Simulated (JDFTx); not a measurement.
**A series of single points on ScS**

System: ScS (Fm-3m, 2 atoms in the cell).
Method: Kohn-Sham DFT of a periodic cell, PBE, PseudoDojo-SR-PBE-0.5-standard, no spin polarisation (JDFTx 1.7.0 (patched build)).

The 7 runs differ only in the geometry, by an even scaling of the cell at fixed fractional positions. The structure derives from an entry of the Crystallography Open Database.

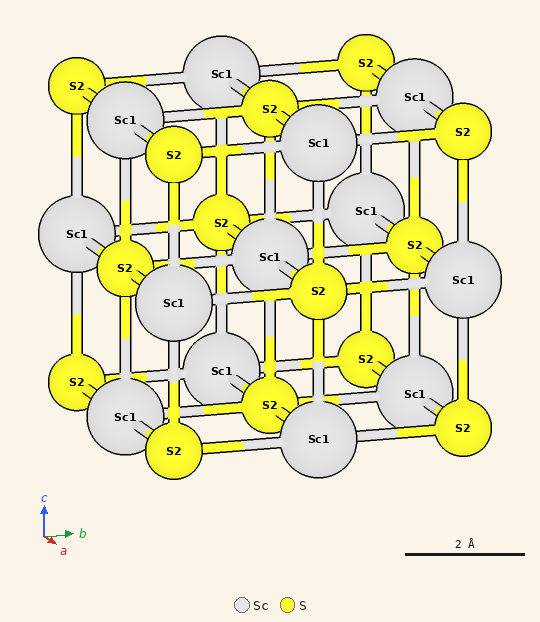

Figure 1. The structure of run 4 (ball-and-stick view of the cell 4 times as large as that of the calculation, set on its symmetry axes, seen at an oblique angle; atoms are numbered from 1 in the order of the input).

**Input of run 4**
```
lattice \
    0.0000000000     4.8811625799     4.8811625799 \
    4.8811625799     0.0000000000     4.8811625799 \
    4.8811625799     4.8811625799     0.0000000000
coords-type Lattice
ion Sc     0.5000000000     0.5000000000     0.5000000000 1
ion S      0.0000000000     0.0000000000     0.0000000000 1

ion-species pseudo/Sc.upf
ion-species pseudo/S.upf
elec-cutoff 39 312
elec-ex-corr gga-PBE
kpoint-folding 9 9 9
elec-smearing Fermi 0.0018374661
elec-n-bands 14
electronic-SCF nIterations 100 energyDiffThreshold 1e-09
electronic-minimize nIterations 30 energyDiffThreshold 1e-7
forces-output-coords Cartesian

dump-name run.$VAR
dump End Ecomponents EigStats BandEigs Kpoints Forces Stress
```

Command:
```bash
jdftx -c 1 -i ScS.in -o ScS.out
```

Run 5 differs from it as follows:
```diff
-    0.0000000000     4.8811625799     4.8811625799 \
-    4.8811625799     0.0000000000     4.8811625799 \
-    4.8811625799     4.8811625799     0.0000000000
+    0.0000000000     4.9134891020     4.9134891020 \
+    4.9134891020     0.0000000000     4.9134891020 \
+    4.9134891020     4.9134891020     0.0000000000
```

**Results, with one run withheld**

```csv
run,volume per atom (Å³),"free energy per atom, from the lowest run given (meV)",pressure (GPa)
1,16.199,48.35,10.98
2,16.544,27.87,8.05
3,16.889,13.36,5.43
4,17.233,4.22,3.06
5,17.578,?,?
6,17.923,0.00,−1.01
7,18.267,4.03,−2.76
```

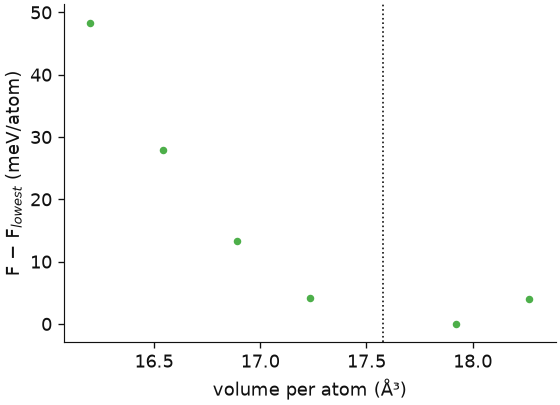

Figure 2. Free energy per atom of the runs given; the dotted line marks run 5.

What should run 5 give?

A cubic polynomial in V^(−2/3) (the Birch–Murnaghan form), fitted to the 6 runs given, misses them by at most 0.01 meV per atom. With x = V^(−2/3) − 0.15037 Å⁻², it reads F = 5.972 + 3886.4 x + 5.7887e+05 x² + 3.4979e+05 x³ (meV per atom). At run 5 it gives −0.08 meV per atom, and the run itself gives −0.08. The slope of the fit gives a pressure −dF/dV of 0.95 GPa there, and the run prints 0.92 GPa. The fit has its minimum at 17.742 Å³ per atom, where V d²F/dV² gives 99.8 GPa: the bulk modulus at this level, since symmetry fixes the shape and the positions.

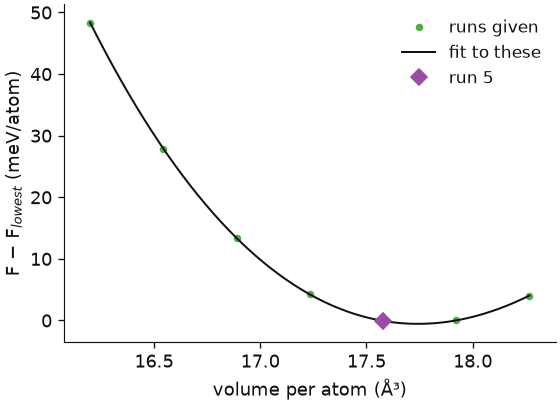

Figure 3. The fit and the withheld run.

**Some lines of the output (run 5)**
```
[...]
unit cell volume = 237.247
     Etot =      -57.1720830137337686
        F =      -57.1724046584537859
	HOMO-LUMO gap: +0.003074
	Optical gap  : +0.018014 at state 0 ( [ +0.000000 +0.000000 +0.000000 ] spin 0 )
```

Notes: The cell holds an odd number of electrons but the run has no spin polarisation, so it comes out as a metal.

Timing: 7 timed runs behind this (PBE equation of state; inputs of 2 atoms) needed 61 to 67 s of wall time each (median 63 s), on one thread of Arm Neoverse V2. The hosts were shared, so the times are rough.
